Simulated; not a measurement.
Single-point calculation of Sn₃₂O₃₁ (part 2 of 2)

The same run, continued: Sn₃₂O₃₁ (defect cell, 63 atoms in the cell); DFT PBE, scalar-relativistic, plane waves, PAW, spin-polarised; cutoff 420 eV, 1×1×1 k-mesh, Gaussian smearing of 0.05 eV, collinear spins. The structure derives from a Materials Project entry.

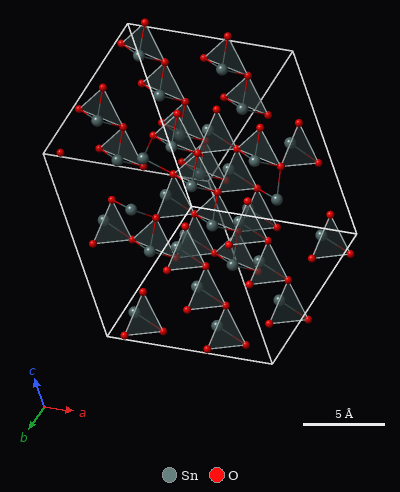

The structure (polyhedral view of the cell of the calculation, seen at an oblique angle; polyhedra are completed across the faces of the cell). An atom can appear more than once, as a periodic image.

### Output, continued
```
--- Forces (eV/Å), atoms counted from 1 ---
  atom   1  Sn    -0.00235117     0.02051084    -0.00469925
  atom   2  Sn     0.00315763    -0.01549901    -0.02930405
  atom   3  Sn     0.00937705    -0.00585302    -0.00198508
  atom   4  Sn    -0.04221306     0.04481141    -0.01749597
  atom   5  Sn    -0.01347990     0.01026634    -0.02211951
  atom   6  Sn     0.00147084     0.02044832     0.01222416
  atom   7  Sn    -0.00920581    -0.00707186    -0.00323497
  atom   8  Sn     0.00247373     0.00004179    -0.00065875
  atom   9  Sn    -0.00205630     0.01595791    -0.01563141
  atom  10  Sn    -0.00857079     0.04074599     0.02922438
  atom  11  Sn    -0.00179249    -0.01015472    -0.00344069
  atom  12  Sn     0.00145592    -0.01107137    -0.00343897
  atom  13  Sn     0.00088637     0.00440077    -0.01251054
  atom  14  Sn    -0.00945968    -0.00342636     0.01512627
  atom  15  Sn    -0.00127700     0.00032723     0.00060047
  atom  16  Sn     0.01780967     0.00967081    -0.01086656
  atom  17  Sn     0.01426572    -0.01154380     0.01604208
  atom  18  Sn    -0.00340415    -0.01641491    -0.01133031
  atom  19  Sn     0.00064996     0.00366433    -0.00864141
  atom  20  Sn    -0.00273765     0.00500864     0.00808010
  atom  21  Sn    -0.00082442    -0.00631732    -0.01237947
  atom  22  Sn    -0.00153824    -0.01085068     0.00486230
  atom  23  Sn    -0.00098366    -0.00741588     0.01260900
  atom  24  Sn     0.00205958    -0.00458648     0.01076171
  atom  25  Sn    -0.00218314    -0.00403918    -0.01052375
  atom  26  Sn     0.00366630    -0.01253945     0.00649483
  atom  27  Sn    -0.00148721    -0.02177372    -0.00215114
  atom  28  Sn     0.00336045    -0.01223213    -0.00458200
  atom  29  Sn     0.02593321     0.00890916    -0.02445991
  atom  30  Sn     0.00033989     0.00675578     0.00442050
  atom  31  Sn    -0.01625637    -0.02968698    -0.00217437
  atom  32  Sn     0.00661705    -0.01500816    -0.01086550
  atom  33  O      0.00065148    -0.00126082     0.00468658
  atom  34  O      0.00462370     0.00486171    -0.00285169
  atom  35  O      0.00539313     0.00899432    -0.00000441
  atom  36  O     -0.00699719     0.00943707    -0.00073479
  atom  37  O     -0.00598404     0.00780369    -0.00049598
  atom  38  O     -0.00136392    -0.00459366    -0.01435961
  atom  39  O     -0.02831661    -0.00431478     0.04466159
  atom  40  O     -0.00159434     0.01200459    -0.00896435
  atom  41  O     -0.00163869     0.00455198     0.00551620
  atom  42  O     -0.00125766    -0.01140123     0.02147772
  atom  43  O     -0.00426368    -0.02591409     0.00243596
  atom  44  O     -0.00201717    -0.00142550    -0.00679499
  atom  45  O      0.00254774    -0.01113291     0.00633395
  atom  46  O      0.01045228     0.00802263     0.02973502
  atom  47  O      0.00776058     0.01051852    -0.00311457
  atom  48  O      0.00807252    -0.00016721    -0.00113021
  atom  49  O      0.00661140    -0.04134531     0.01572011
  atom  50  O     -0.00732400     0.00254933     0.00792313
  atom  51  O      0.01699989     0.00922206    -0.00659472
  atom  52  O      0.00342604    -0.00493695     0.00450825
  atom  53  O      0.00136382     0.00333345    -0.02021030
  atom  54  O     -0.00142447     0.00619914     0.00902365
  atom  55  O      0.00344789     0.01599018     0.00541788
  atom  56  O     -0.00349317     0.00471617     0.00821644
  atom  57  O      0.02942851     0.01323532    -0.02628867
  atom  58  O      0.00207511     0.00483231     0.00770580
  atom  59  O     -0.00574391     0.01522684     0.00423877
  atom  60  O      0.00579649     0.00702510     0.00975253
  atom  61  O     -0.00056963     0.01353834    -0.00776876
  atom  62  O     -0.00603388     0.00253482    -0.00054142
  atom  63  O     -0.00432844    -0.04415037     0.00454533
  max |Σ_I F_I| component: 1.10e-5 eV/Å
--- Band table (eV) ---
  k-point 0 ↑: bands = ["-13.9844", "-13.9739", "-13.9659", "-13.9605", "-13.9546", "-13.9532", "-13.9502", "-13.9489", "-13.9454", "-13.9419", ... 172 levels left out ..., "-9.9561", "-9.9475", "-9.9438", "-9.9379", "-9.9348", "-9.9342", "-9.9286", "-9.8294", "-9.8007", "-0.8407", "-0.4722", "-0.2516", "-0.2272", "-0.2199", "-0.2188", "-0.2107", "-0.2022", "-0.1651", "-0.1375", "0.0219", "0.0261", "0.0407", "0.0449", "0.0817", "0.0973", "0.1229", "0.1604", "0.2732", "0.3051",
      "0.3342", "0.6082", "0.6811", "1.0877", "1.0887", "1.0930", "1.0946", "1.1008", "1.2711", "1.3492", "1.5097", "2.4972", "2.5011", "2.5083", "2.5139", "2.5199", "2.5319", "2.5370", "2.6707", "2.6804", "2.8058", "2.8372", "2.9439", "2.9648", "2.9934", "3.0826", "3.1035", "3.1497", "3.2004", "3.2039", "3.2116", "3.2121", "3.2139", "3.2141", "3.2161", "3.2217", "3.2338", "3.3162", "3.4444", "3.6151",
      "3.7429", "3.7666", "3.8297", "3.8583", "3.9115", "4.0411", "4.0572", "4.0619", "4.0823", "4.0969", "4.1286", "4.2252", "4.2524", "4.3403", "4.3441", "4.3498", "4.3604", "4.3616", "4.3740", "4.4336", "4.4474", "4.4781", "4.5678", "4.5801", "4.5815", "4.5833", "4.5854", "4.5946", "4.6001", "4.6120", "4.6177", "4.6487", "4.6552", "4.7269", "5.1555", "5.2549", "5.3346", "5.4059", "5.4186", "5.4286",
      "5.4348", "5.4520", "5.5078", "5.5613", "5.5917", "5.6603", "5.7592", "5.8353", "5.8999", "5.9801", "6.0750", "6.1612", "6.2189", "6.3225", "6.4181", "6.4376", "6.5353", "6.6046", "6.6110", "6.6193", "6.6248", "6.6308", "6.7649", "6.7729", "7.1795", "7.6000", "8.7810", "8.9248", "9.1722", "9.2755", "9.3213", "9.4454", "9.4840", "9.6135", "9.7248", "9.7335", "9.8476", "9.8777", "9.9510", "9.9807",
      "10.1204", "10.2339", "10.2738", "10.2925", "10.3168", "10.3214", "10.4275", "10.5051", "10.5731", "10.6053", "10.6258", "10.6599", "10.6695", "10.6900", "10.7161", "10.7163", "10.9893", "11.1450", "11.1493", "11.3053", "11.4798", "11.5915", "11.6563", "11.7193", "11.7274", "11.7307", "11.7580", "11.8233", "11.8333", "11.9550", "12.1793", "12.2227", "12.2250", "12.3840", "12.4656", "12.5314", "12.5357", "12.5441", "12.5483", "12.5640",
      "12.5951", "12.7301", "12.8513", "12.8958", "12.9608", "13.0163", "13.1664", "13.1918", "13.2127", "13.2349", "13.2386"]
  k-point 0 ↓: bands = ["-13.9844", "-13.9739", "-13.9659", "-13.9605", "-13.9546", "-13.9532", "-13.9502", "-13.9489", "-13.9454", "-13.9419", ... 172 levels left out ..., "-9.9561", "-9.9475", "-9.9438", "-9.9379", "-9.9348", "-9.9342", "-9.9286", "-9.8294", "-9.8007", "-0.8407", "-0.4722", "-0.2516", "-0.2272", "-0.2199", "-0.2188", "-0.2107", "-0.2022", "-0.1651", "-0.1375", "0.0219", "0.0261", "0.0407", "0.0449", "0.0817", "0.0973", "0.1229", "0.1604", "0.2732", "0.3051",
      "0.3342", "0.6082", "0.6811", "1.0877", "1.0887", "1.0930", "1.0946", "1.1008", "1.2711", "1.3492", "1.5097", "2.4972", "2.5011", "2.5083", "2.5139", "2.5199", "2.5319", "2.5370", "2.6707", "2.6804", "2.8058", "2.8372", "2.9439", "2.9648", "2.9934", "3.0826", "3.1035", "3.1497", "3.2004", "3.2039", "3.2116", "3.2121", "3.2139", "3.2141", "3.2161", "3.2217", "3.2338", "3.3162", "3.4444", "3.6151",
      "3.7429", "3.7666", "3.8297", "3.8583", "3.9115", "4.0411", "4.0572", "4.0619", "4.0823", "4.0969", "4.1286", "4.2252", "4.2524", "4.3403", "4.3441", "4.3498", "4.3604", "4.3616", "4.3740", "4.4336", "4.4474", "4.4781", "4.5678", "4.5801", "4.5815", "4.5833", "4.5854", "4.5946", "4.6001", "4.6120", "4.6177", "4.6487", "4.6552", "4.7269", "5.1555", "5.2549", "5.3346", "5.4059", "5.4186", "5.4286",
      "5.4348", "5.4520", "5.5078", "5.5613", "5.5917", "5.6603", "5.7592", "5.8353", "5.8999", "5.9801", "6.0750", "6.1612", "6.2189", "6.3225", "6.4181", "6.4376", "6.5353", "6.6046", "6.6110", "6.6193", "6.6248", "6.6308", "6.7649", "6.7729", "7.1795", "7.6000", "8.7810", "8.9248", "9.1722", "9.2755", "9.3213", "9.4454", "9.4840", "9.6135", "9.7248", "9.7335", "9.8476", "9.8777", "9.9510", "9.9807",
      "10.1204", "10.2339", "10.2738", "10.2925", "10.3168", "10.3214", "10.4275", "10.5051", "10.5731", "10.6053", "10.6258", "10.6599", "10.6695", "10.6900", "10.7161", "10.7163", "10.9893", "11.1450", "11.1493", "11.3053", "11.4798", "11.5915", "11.6563", "11.7193", "11.7274", "11.7307", "11.7581", "11.8233", "11.8333", "11.9550", "12.1793", "12.2227", "12.2250", "12.3840", "12.4656", "12.5314", "12.5357", "12.5441", "12.5483", "12.5640",
      "12.5951", "12.7301", "12.8513", "12.8958", "12.9608", "13.0163", "13.1664", "13.1918", "13.2127", "13.2349", "13.2386"]
--- Löwdin populations: 63 sites ---
  site symbol       q [e]    m [muB]
     0     Sn     13.1676     0.0000
     1     Sn     13.1667     0.0000
     2     Sn     13.1644    -0.0000
     3     Sn     13.1610     0.0000
     4     Sn     13.1598     0.0000
     5     Sn     13.1616     0.0000
     6     Sn     13.1645    -0.0000
     7     Sn     13.1639     0.0000
     8     Sn     13.1589     0.0000
     9     Sn     13.4400     0.0000
    10     Sn     13.1719     0.0000
    11     Sn     13.1653    -0.0000
    12     Sn     13.1631    -0.0000
    13     Sn     13.1661     0.0000
    14     Sn     13.1640     0.0000
    15     Sn     13.1594     0.0000
    16     Sn     13.1757     0.0000
    17     Sn     13.1659     0.0000
    18     Sn     13.1667     0.0000
    19     Sn     13.1612     0.0000
    20     Sn     13.1627    -0.0000
    21     Sn     13.1547     0.0000
    22     Sn     13.4171    -0.0000
    23     Sn     13.1624     0.0000
    24     Sn     13.1629    -0.0000
    25     Sn     13.1550     0.0000
    26     Sn     13.4116    -0.0000
    27     Sn     13.1627     0.0000
    28     Sn     13.1668     0.0000
    29     Sn     13.1612     0.0000
    30     Sn     13.1761     0.0000
    31     Sn     13.1662     0.0000
    32      O      6.7661     0.0000
    33      O      6.7666    -0.0000
    34      O      6.7664     0.0000
    35      O      6.7651    -0.0000
    36      O      6.7664     0.0000
    37      O      6.7668    -0.0000
    38      O      6.7618    -0.0000
    39      O      6.7658     0.0000
    40      O      6.7647     0.0000
    41      O      6.7662    -0.0000
    42      O      6.7658    -0.0000
    43      O      6.7660    -0.0000
    44      O      6.7650    -0.0000
    45      O      6.7617    -0.0000
    46      O      6.7652    -0.0000
    47      O      6.7664    -0.0000
    48      O      6.7652    -0.0000
    49      O      6.7666    -0.0000
    50      O      6.7655    -0.0000
    51      O      6.7672    -0.0000
    52      O      6.7613     0.0000
    53      O      6.7681    -0.0000
    54      O      6.7662    -0.0000
    55      O      6.7672    -0.0000
    56      O      6.7615     0.0000
    57      O      6.7681    -0.0000
    58      O      6.7662    -0.0000
    59      O      6.7666    -0.0000
    60      O      6.7655    -0.0000
    61      O      6.7663    -0.0000
    62      O      6.7653    -0.0000
  spilling = 0.003533 (of n_electrons = 634.000000)
--- Bader charges: 63 sites ---
  site symbol  charge [e]  shift [e]    m [muB]
     0     Sn      1.2459     0.0041     0.0000
     1     Sn      1.2529     0.0041     0.0000
     2     Sn      1.2507     0.0040     0.0000
     3     Sn      1.2557     0.0041     0.0000
     4     Sn      1.2577     0.0041     0.0000
     5     Sn      1.2551     0.0041     0.0000
     6     Sn      1.2504     0.0040     0.0000
     7     Sn      1.2523     0.0041     0.0000
     8     Sn      1.2578     0.0041     0.0000
     9     Sn      0.8214     0.0025     0.0000
    10     Sn      1.2451     0.0040     0.0000
    11     Sn      1.2518     0.0041     0.0000
    12     Sn      1.2562     0.0042     0.0000
    13     Sn      1.2520     0.0041     0.0000
    14     Sn      1.2520     0.0041     0.0000
    15     Sn      1.2579     0.0041     0.0000
    16     Sn      1.2331     0.0041     0.0000
    17     Sn      1.2499     0.0041     0.0000
    18     Sn      1.2482     0.0040     0.0000
    19     Sn      1.2557     0.0041     0.0000
    20     Sn      1.2544     0.0041     0.0000
    21     Sn      1.2594     0.0041     0.0000
    22     Sn      0.8717     0.0027     0.0000
    23     Sn      1.2551     0.0041     0.0000
    24     Sn      1.2541     0.0041     0.0000
    25     Sn      1.2591     0.0041     0.0000
    26     Sn      0.8776     0.0027     0.0000
    27     Sn      1.2550     0.0041     0.0000
    28     Sn      1.2480     0.0040     0.0000
    29     Sn      1.2557     0.0041     0.0000
    30     Sn      1.2319     0.0041     0.0000
    31     Sn      1.2496     0.0041     0.0000
    32      O     -1.2542     0.0041     0.0000
    33      O     -1.2542     0.0041     0.0000
    34      O     -1.2550     0.0041     0.0000
    35      O     -1.2514     0.0040     0.0000
    36      O     -1.2551     0.0041     0.0000
    37      O     -1.2544     0.0041     0.0000
    38      O     -1.2509     0.0041     0.0000
    39      O     -1.2526     0.0040     0.0000
    40      O     -1.2553     0.0041     0.0000
    41      O     -1.2532     0.0042     0.0000
    42      O     -1.2511     0.0039     0.0000
    43      O     -1.2542     0.0041     0.0000
    44      O     -1.2532     0.0041     0.0000
    45      O     -1.2506     0.0040     0.0000
    46      O     -1.2514     0.0040     0.0000
    47      O     -1.2546     0.0041     0.0000
    48      O     -1.2565     0.0039     0.0000
    49      O     -1.2545     0.0041     0.0000
    50      O     -1.2535     0.0042     0.0000
    51      O     -1.2560     0.0041     0.0000
    52      O     -1.2518     0.0040     0.0000
    53      O     -1.2573     0.0042     0.0000
    54      O     -1.2542     0.0041     0.0000
    55      O     -1.2560     0.0041     0.0000
    56      O     -1.2517     0.0039     0.0000
    57      O     -1.2573     0.0042     0.0000
    58      O     -1.2542     0.0041     0.0000
    59      O     -1.2544     0.0041     0.0000
    60      O     -1.2537     0.0042     0.0000
    61      O     -1.2546     0.0041     0.0000
    62      O     -1.2564     0.0039     0.0000
  estimated error of the sums over rays = 4.0e-4 e
```

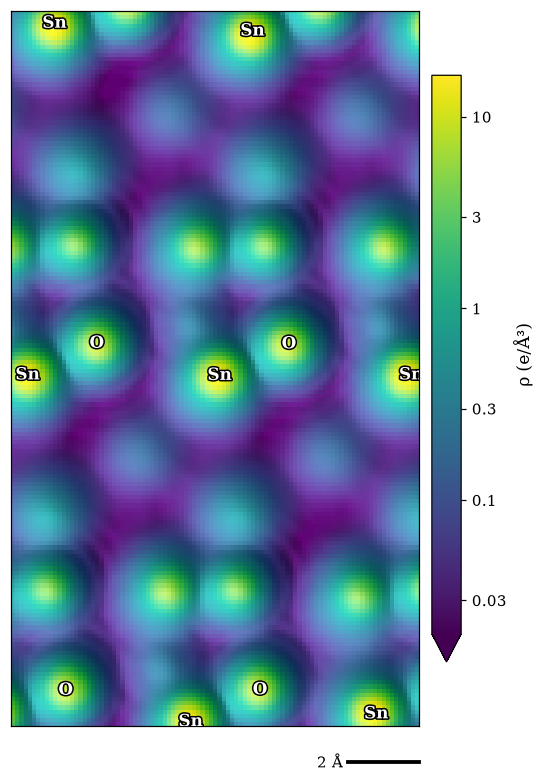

Valence charge density (pseudo) on the (011) plane of the calculation cell. Atoms in the plane: Sn and O. Sn–O (2.16 Å): the density is about 0.54 e/Å³ at the midpoint. Away from the nuclei the density in this plane falls to 0.02 e/Å³ at its lowest. In a PAW calculation such maps are meaningful between the atoms, not at the nuclei.

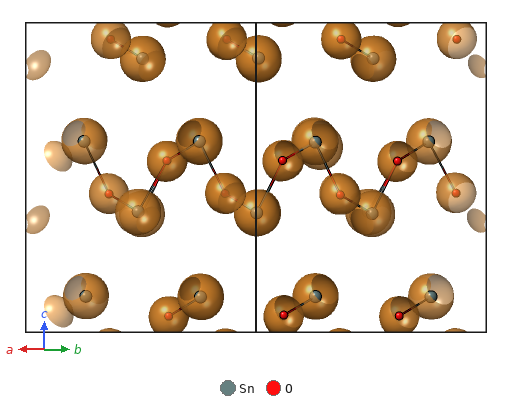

Isosurface of the valence charge density (pseudo) at 1 e/Å³ (orange), seen along [110]. Sticks mark near contacts. The outline is the calculation cell. At this value the density breaks into separate islands; it holds about 65 % of the electrons treated as valence (semicore included). It is pinched off along the Sn–O (2.13 Å) contacts. On the grid the lowest density along these lines, outside the cores, is 0.57 e/Å³ (Sn–O, 2.13 Å).

### Summary

| quantity | value |
| --- | --- |
| outcome | converged |
| electrons treated | 634 |
| free energy | −210361.7713 eV |
| Fermi energy | 8.190 eV |
| gap on the k-point mesh | 1.18 eV |
| net moment of the cell | 0.00 μB |
| integrated absolute moment | 0.00 μB |
| largest force (length of the vector) | 0.064 eV/Å |
| wall time | 1.7 min (CPU time 13 min) |
| peak memory | 2.8 GiB |

### Remarks

Warnings of the run: starting moments were lost or changed. The mesh needn't hold the band edges, so the true gap of this method can differ. The k-point mesh may be coarse for a cell of this size, so the results may not be converged.

Hardware: 8 threads of Arm Neoverse V1. The host was shared with other jobs. The program was a development build.
